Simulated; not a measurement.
# Ti: what the fields show

Input

```
crystal:
  lattice:
    - [3.0078578261, 0.0, 0.0]
    - [-1.5039289131, 2.6048812885, 0.0]
    - [0.0, 0.0, 4.7717880089]
  atoms:
    - { symbol: Ti, position: [0.6666666667, 0.3333333333, 0.75] }
    - { symbol: Ti, position: [0.3333333333, 0.6666666667, 0.25] }
hamiltonian:
  xc: pbe
  pseudopotentials: { kind: paw }
kpoints:
  mp_grid: { grid: [10, 10, 6] }
scf:
  occupations: { method: fermi_dirac, width: 0.05 }
output:
  forces: true
  stress: true
  eigenvalues: true
  write_density: true
  write_potential: true
  elf: true
  volumetric_format: npy
```

Run with:

```sh
dft run input.yaml --threads 1 --pin off --max-ram 2560MiB --backend cpu --events-out ev --progress --plain --runs-dir out
```

Below, planes, directions and counts refer to the conventional cell (a = 3.01 Å, b = 3.01 Å, c = 4.77 Å, α = 90.00°, β = 90.00°, γ = 120.00°).

Space group P6₃/mmc; computed pressure about −7 GPa in this cell.

Level of theory: Kohn-Sham DFT of a periodic cell, PBE, built-in PAW.

In a PAW calculation such maps are meaningful between the atoms, not at the nuclei.

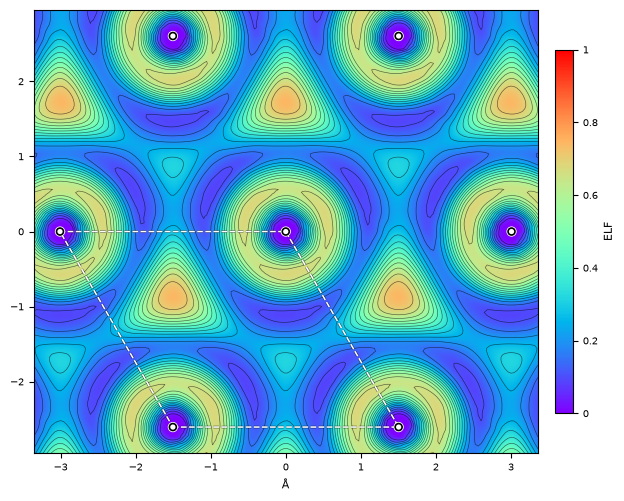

Figure 1. ELF on the (001) plane of the conventional cell. Circles mark the nuclei in the plane (Ti).

Read the bonding off the picture.

Answer. The section cuts through Ti sites. Ti–Ti (3.01 Å): the ELF is about 0.30 at the midpoint: no localised pair shows between them. The ELF has a maximum of about 0.75 in the space between the atoms, on no atom or two-centre bond. The features right at Ti lie inside the PAW spheres, where the map follows smoothed inner orbitals and isn't to be read closely.

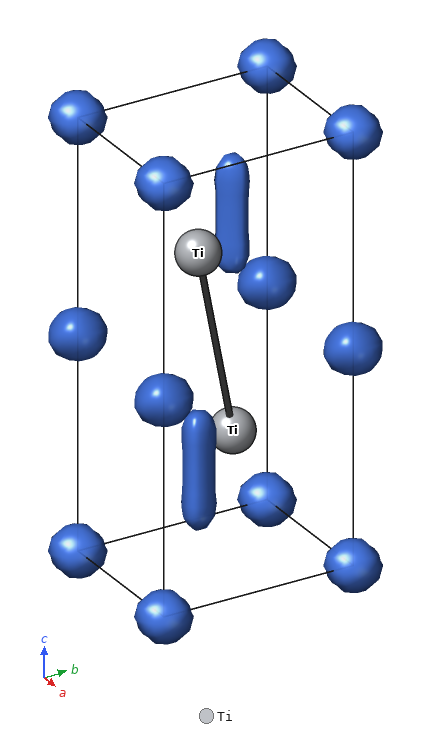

Figure 2. Isosurface of the electron localisation function at 0.7 (blue), seen slightly off an axis. Only the valence region is drawn (cores and ρ < 0.01 e/Å³ removed). Sticks mark near contacts.

Describe the localisation domains.

Answer. At this value the surface marks out four pockets between the atoms, centred on no nucleus (multi-centre or interstitial), counted in one cell of 2 atoms. Regions shared between cells count once. There are no localised bonds or lone pairs at this value. Along the contacts the grid gives the following. Ti–Ti (2.95 Å): the ELF is about 0.25 at the midpoint (no shared electron pair shows on this line).

Metal or insulator at this level of theory?

Answer. It has no gap at the Fermi level in this calculation.

A run of the PBE single point behind this (2 atoms in its input) took 2.2 s of wall time on one thread of Intel Xeon at 2.3 GHz, with a peak memory of 0.35 GiB. The host was shared with other jobs. The program was a development build.
